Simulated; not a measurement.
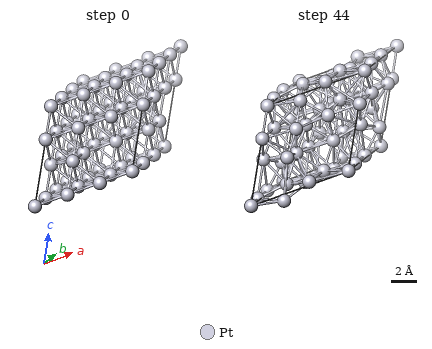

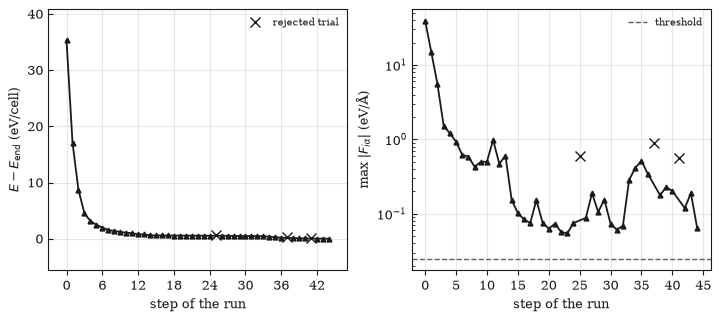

First and last geometry of a relaxation of a defect cell of composition Pt (coarse preliminary run), with the history of the run. A ball-and-stick model of the cell of the calculation, reduced to other axes, seen slightly off an axis. Lengths and directions refer to the drawn axes.

Case: Pt interstitial, charge +0, atoms relaxed at the host's cell.

Computed with DFT PBE, scalar-relativistic, plane waves, PAW.

Input
```yaml
crystal:
  lattice:
    - [-5.9553460481, 5.9553460481, 0.0]
    - [-5.9553460481, 0.0, 5.9553460481]
    - [0.0, 5.9553460481, 5.9553460481]
  atoms:
    - { symbol: Pt, position: [0.0, 0.0, 0.0] }
    - { symbol: Pt, position: [0.3333333333, 0.0, 0.0] }
    - { symbol: Pt, position: [0.0, 0.3333333333, 0.0] }
    - { symbol: Pt, position: [-0.0070366249, 0.0022713015, 0.3335046052] }
    - { symbol: Pt, position: [0.6666666667, 0.0, 0.0] }
    - { symbol: Pt, position: [0.3333333333, 0.3333333333, 0.0] }
    - { symbol: Pt, position: [0.3333333333, 0.0, 0.3333333333] }
    - { symbol: Pt, position: [0.0, 0.6666666667, 0.0] }
    - { symbol: Pt, position: [0.0, 0.3333333333, 0.3333333333] }
    - { symbol: Pt, position: [0.0, 0.0, 0.6666666667] }
    - { symbol: Pt, position: [0.6666666667, 0.3333333333, 0.0] }
    - { symbol: Pt, position: [0.6482622888, 0.0073626404, 0.3394949082] }
    - { symbol: Pt, position: [0.3333333333, 0.6666666667, 0.0] }
    - { symbol: Pt, position: [0.3333333333, 0.3333333333, 0.3333333333] }
    - { symbol: Pt, position: [0.3333333333, 0.0, 0.6666666667] }
    - { symbol: Pt, position: [-0.0198582884, 0.6575914284, 0.347168567] }
    - { symbol: Pt, position: [0.0, 0.3333333333, 0.6666666667] }
    - { symbol: Pt, position: [0.6666666667, 0.6666666667, 0.0] }
    - { symbol: Pt, position: [0.6666666667, 0.3333333333, 0.3333333333] }
    - { symbol: Pt, position: [0.6867592009, -0.0029576545, 0.6541620324] }
    - { symbol: Pt, position: [0.3333333333, 0.6666666667, 0.3333333333] }
    - { symbol: Pt, position: [0.3333333333, 0.3333333333, 0.6666666667] }
    - { symbol: Pt, position: [0.0034336903, 0.6631813212, 0.6620216848] }
    - { symbol: Pt, position: [0.6666666667, 0.6666666667, 0.3333333333] }
    - { symbol: Pt, position: [0.6666666667, 0.3333333333, 0.6666666667] }
    - { symbol: Pt, position: [0.3333333333, 0.6666666667, 0.6666666667] }
    - { symbol: Pt, position: [0.6769861396, 0.6575778506, 0.6665482682] }
    - { symbol: Pt, position: [0.8420857434, 0.8349534209, 0.5034362665] }
basis:
  ecutwfc: 420
  xc_grid: 2
kpoints:
  mp_grid: { grid: [1, 1, 1], shift: [0.0, 0.0, 0.0] }
hamiltonian:
  xc: pbe
scf:
  occupations: { method: gaussian, width: 0.1 }
output:
  forces: true
  stress: false
  eigenvalues: true
relax:
  adjacent_minimum: "off"
  f_tol: 0.025
  max_steps: 45
```

Launched with:
```bash
dft run input.yaml --threads 4 --pin off --max-ram 8192MiB --backend cpu --events-out ev --progress --plain --runs-dir out
```

Did the run converge, and what did it change?

Answer. The relaxation stopped without meeting its thresholds, so the last structure isn't shown to be converged. It used up its limit of 45 steps. The energy falls by 35.280 eV per cell of the calculation in 41 accepted moves (44 points after the start). The largest force component goes from 39 to 0.065 eV/Å. The line search rejected the trial steps at points 25, 37, 41 of the run, counted from 0. The atom that moves furthest is Pt16 (0.92 Å roughly along [2 2 −3]). The cell stays as it was. Some distances before and after: Pt6–Pt16 4.002 → 2.761 Å, Pt16–Pt27 2.624 → 3.724 Å, Pt6–Pt12 3.899 → 2.908 Å, Pt12–Pt27 2.857 → 3.738 Å. Bond angles that change, for instance: Pt16–Pt28–Pt27 80.9° → 98.0°, Pt4–Pt28–Pt23 95.3° → 83.5°, Pt12–Pt28–Pt27 86.3° → 97.4°.

Limits of the set-up: the k-point mesh may be coarse for a cell with partly filled bands; the periodic images lie only 8.4 Å apart, so the values are limited by the cell's size.

Timing: the PBE relaxation behind this (28 atoms in its input) lasted 3.3 min of wall time on 4 threads of Intel Xeon at 2.7 GHz, with a peak memory of 0.77 GiB. The machine was shared with other jobs. The program was a development build.
